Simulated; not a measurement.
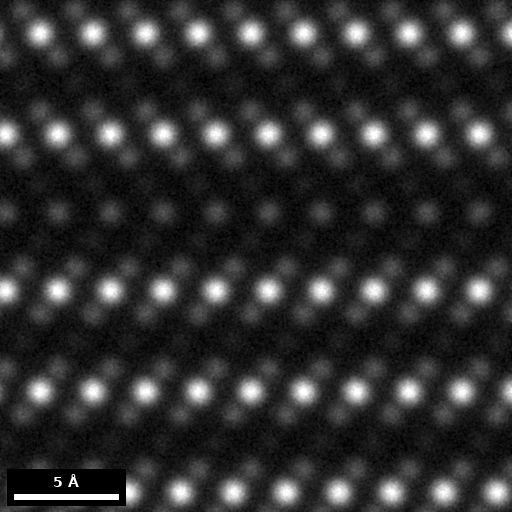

Z-contrast image of LiCrO2 (R-3m, No. 166) along [100]. Simulation: incoherent imaging, intensity Z^1.7 per atom, probe width 0.81 Å, thin sample. The probe carries 15 % of its weight in a tail 2.5 times as wide. The display is stretched by a gamma of 0.65; percentages refer to the linear signal. Shot noise was added.

One planar defect was built into the perfect crystal by geometry alone, without relaxation. Host structure: the input geometry of a calculation.

### Where does the periodic pattern break, and how?

A twin boundary runs horizontally about 10 Å below the top edge. The part above it is the mirror image of the part below, so slanted rows of columns change direction there; the row on the boundary belongs to both.

Timing: the run behind this (8 atoms in its input) took 14 s (wall time) on 2 threads (processor not recorded). The program was a development build.
